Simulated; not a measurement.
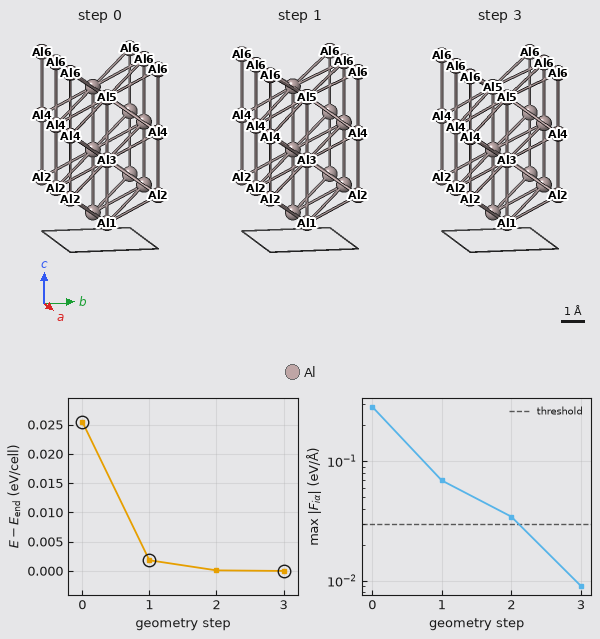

Frames of a constrained relaxation of a slab of composition Al (cut from the Fm-3m phase), marked on the history of the run. Style: ball-and-stick. Shown: the 2 × 1 repeat of the cell, outlined in the plane, without the vacuum, slightly off an axis.

Case: clean slab, lower half held. The slab is the (1 1 0) face of Al. 3 atoms are held fixed.

Method: DFT PBEsol, scalar-relativistic, plane waves, PAW. Set-up: plane-wave cutoff 420 eV; k-point mesh 10 × 7 × 1; occupations gaussian; smearing width 0.1 eV; no spin polarisation; dipole correction; atoms relaxed in a fixed cell; force threshold 0.03 eV/Å; at most 70 steps.

What happens along the run?

Answer. The largest move is that of Al6, 0.16 Å along the normal (−c). The lattice vectors keep their values. Among the contacts that change: Al4–Al6 2.839 → 2.743 Å, Al5–Al6 2.839 → 2.763 Å, Al2–Al4 2.839 → 2.772 Å, Al3–Al4 2.839 → 2.807 Å. Over 3 geometry steps the energy falls by 25.5 meV per cell of the calculation. The largest force component left free by the constraints goes from 0.29 to 0.0091 eV/Å. From step 0 to 1: Al6 moves most (0.11 Å), energy −23.7 meV per cell of the calculation. From step 1 to 3: Al6 moves most (0.05 Å), energy −1.8 meV per cell of the calculation.

```
step  E − E(0), meV/atom  largest force component, eV/Å
   0                0.00                         0.2857
   1               -3.95                         0.0691
   2               -4.24                         0.0344
   3               -4.25                         0.0091
```

Time and hardware: a run of the PBEsol relaxation behind this (6 atoms in its input) needed 24 s of wall time on one thread of Intel Xeon 6975P-C (Granite Rapids), with a peak memory of 0.49 GiB. The command was `dft run input.yaml --threads 1 --pin off --max-ram 2560MiB --backend cpu --events-out ev --progress --plain --runs-dir out`. The host was shared with other jobs. The program was a development build.
